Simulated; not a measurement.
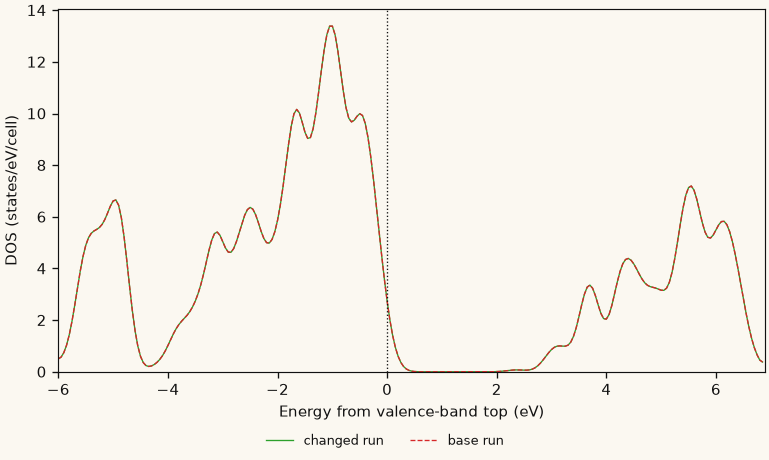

Densities of states of two runs on MgTePb₂O₆, space group Fm-3m (No. 225), 10 atoms in the cell, each from its own valence-band top, built from the levels of each run's k mesh with Gaussians 0.4 eV wide, which blur the band edges.

Input of the base run:

```
crystal:
  lattice:
    - [0.0, 4.055883, 4.055883]
    - [4.055883, 0.0, 4.055883]
    - [4.055883, 4.055883, 0.0]
  atoms:
    - { symbol: O, position: [0.7392, 0.2608, 0.2608] }
    - { symbol: O, position: [0.2608, 0.7392, 0.2608] }
    - { symbol: O, position: [0.2608, 0.7392, 0.7392] }
    - { symbol: O, position: [0.7392, 0.2608, 0.7392] }
    - { symbol: O, position: [0.2608, 0.2608, 0.7392] }
    - { symbol: O, position: [0.7392, 0.7392, 0.2608] }
    - { symbol: Pb, position: [0.25, 0.25, 0.25] }
    - { symbol: Pb, position: [0.75, 0.75, 0.75] }
    - { symbol: Te, position: [0.5, 0.5, 0.5] }
    - { symbol: Mg, position: [0.0, 0.0, 0.0] }
  symmetry: { tolerance: 0.0003 }
kpoints:
  mp_grid: { grid: [4, 4, 4], shift: [0, 0, 0] }
magnetization:
  spin_polarized: false
scf:
  occupations: { method: fermi_dirac }
hamiltonian:
  pseudopotentials: { kind: paw }
  xc: pbe
basis:
  ecutwfc: 420
output:
  forces: true
  stress: true
  eigenvalues: true
```

Launched with:
```bash
dft run input.yaml --threads 1 --pin off --max-ram 2560MiB --backend cpu --events-out ev --progress --plain --runs-dir out
```

The second run changes scf.lower_state_search from the default to off.

What does the change do to the electronic structure?

Answer. Almost nothing at this scale: the two curves lie nearly on top of each other. Both runs have a gap of 2.36 eV on their mesh. The free energy is unchanged within 0.1 meV an atom.

On the base run: The atoms aren't at rest in this cell (largest force 0.3 eV/Å), so the relaxed material can differ. Spin-orbit coupling is left out, which matters for Pb and Te.

Timing: of two timed runs behind this (inputs of 10 atoms), the shorter took 3.5 s of wall time and the longer 4.5 s, on one thread (processor not recorded). The program was a development build.
